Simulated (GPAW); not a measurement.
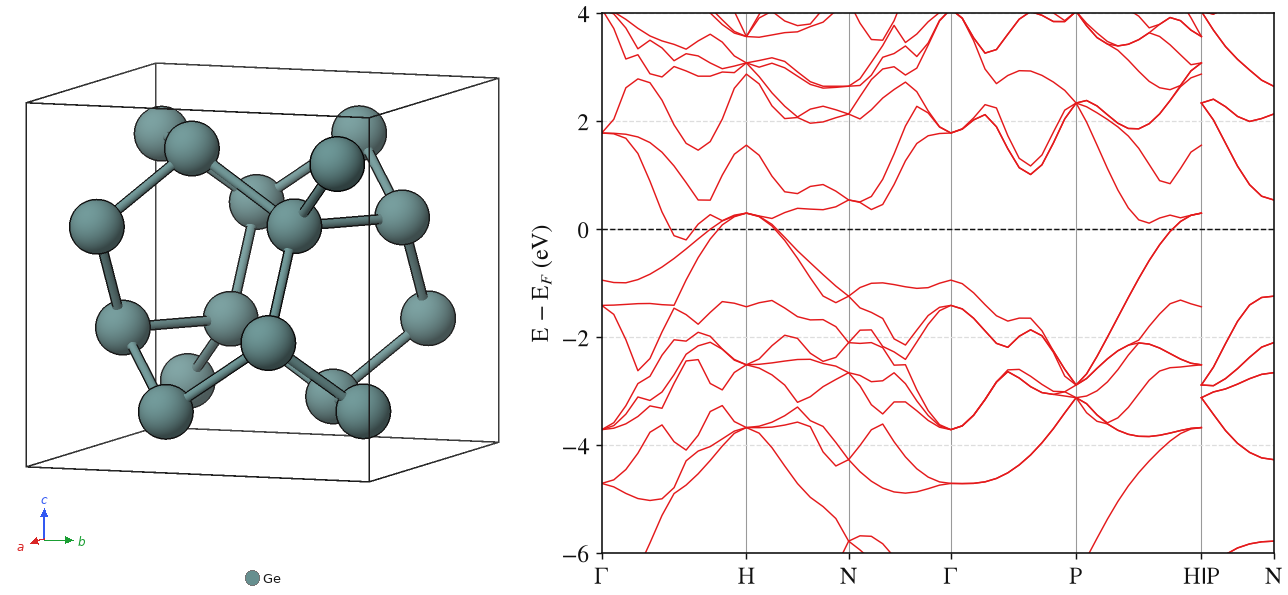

Band structure, beside the structure. Energies are counted from the Fermi level.

Structure: Ge, space group Ia-3 (No. 206), 8 atoms in the primitive cell; cubic a = 6.968 Å.

Computed with GPAW 26.7.0: r2SCAN, GPAW PAW data sets (gpaw-data 1.2.1), no spin polarisation, no spin-orbit coupling, 6×6×6 k mesh, 600 eV cutoff, Fermi-Dirac smearing of 0.05 eV.

### Metal, semiconductor or insulator?

A metal: 3 bands cross the Fermi level along this path.

### Which levels at P lie nearest to the Fermi level?

At P the nearest levels lie 2.88 eV below and 2.34 eV above the Fermi level.

The PAW data sets were made with another functional. The bands overlap only a little at an even electron count, and semilocal functionals can close small gaps, so the real material need not be a metal. This isn't the form of Ge at room conditions, which is diamond. Bands are joined in order of energy, so crossings between the computed points show as kinks or gaps.

Cost: the r2SCAN band structure behind this (8 atoms in its input) took 18 min on one thread of Arm Neoverse V2. The host was shared with other jobs.
